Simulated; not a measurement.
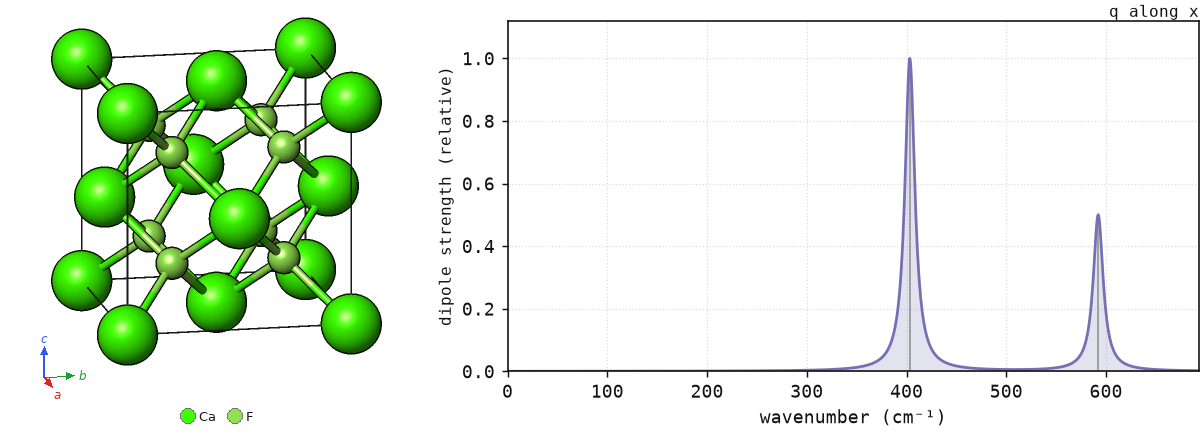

The figure shows the polar optical modes, transverse and longitudinal, approaching the zone centre along x for CaF₂, space group Fm-3m (No. 225). Lines are broadened by Lorentzians of 12 cm⁻¹ full width; the spectrum is scaled to its strongest line. The conventional cell is drawn beside the plot.

Starting cell:
```
CELL_PARAMETERS angstrom
0.00000 2.52397 2.52397
2.52397 0.00000 2.52397
2.52397 2.52397 0.00000
ATOMIC_POSITIONS crystal
Ca 0.00000 0.00000 0.00000
F 0.25000 0.25000 0.25000
F 0.75000 0.75000 0.75000
```

Computed with an electronic-structure code: optical phonons of an insulator on the approach to the zone centre along x, y and z with the field of polar modes, imaginary frequencies are negative; plane waves with PAW datasets. Level: PBEsol, no spin polarisation.

```json
{"setting": "wave cutoff", "value": "420 eV"}
{"setting": "k mesh", "value": "8×8×8"}
{"setting": "occupations", "value": "fixed"}
{"setting": "pressure", "value": "30 GPa"}
```

Question: Which of the stronger lines are transverse and which longitudinal?

Answer: The transverse (TO, twofold) lines lie at 403.3 and the longitudinal (LO) ones at 592.1 cm⁻¹, the same along x, y and z by the cubic symmetry.

The PBEsol phonon run behind this took 19 s on one thread of Arm Neoverse V2, with a peak memory of 0.46 GiB. Launch command: `dft run input.yaml --threads 1 --pin off --max-ram 3072MiB --backend cpu --events-out ev --progress --plain --runs-dir out`. The host was shared with other jobs. The program was a development build.
